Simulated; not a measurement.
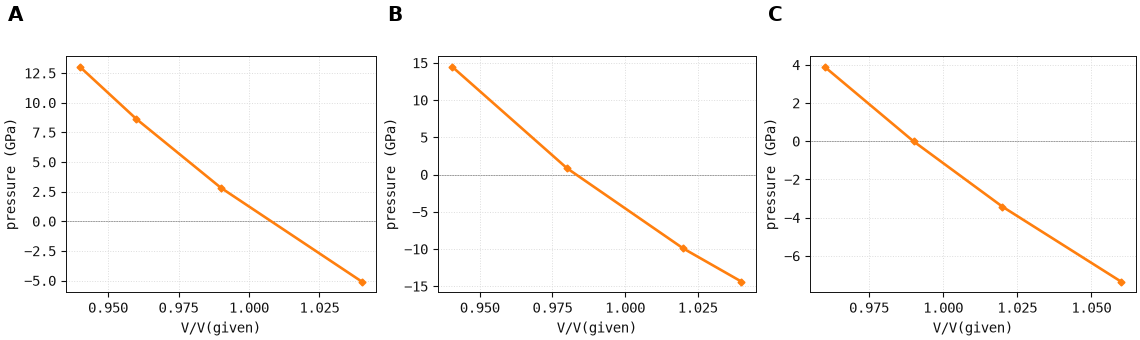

Each panel shows the pressure against V/V(given) for one of these solids: Be, P4_2/mnm (No. 136), 8.0 Å³/atom; Rh, Fm-3m (No. 225), 13.8 Å³/atom; SiO₂, I-42d (No. 122), 14.1 Å³/atom.

Calculation: periodic Kohn-Sham DFT of a crystal at fixed atoms, scaled to the stated factor times the given cell; pressure positive in compression, energy less spherical unpolarised free atoms. Level: PBEsol.

### Match the panels to the solids.

A is SiO₂ (pressure from −5.1 GPa to 13.0 GPa); B is Rh (pressure from −14.4 GPa to 14.5 GPa); C is Be (pressure from −7.3 GPa to 3.9 GPa).

For Be, limits of the calculation: no gap: field gradients move with the k mesh; the atomic fractions, and in a volume scan the shape, are frozen while scaling, which makes layered, chain and framework solids too stiff.

For Rh, limits of the calculation: PAW files made with PBE.

For SiO₂, limits of the calculation: PAW files made with PBE; the atomic fractions, and in a volume scan the shape, are frozen while scaling, which makes layered, chain and framework solids too stiff.

Run times: 12 timed runs behind this needed 2.9 to 5.8 s of wall time each (median 4.1 s), on 1 to 2 threads of Arm Neoverse V1 or Arm Neoverse V2. The hosts were shared, so the times are rough. The program was a development build.
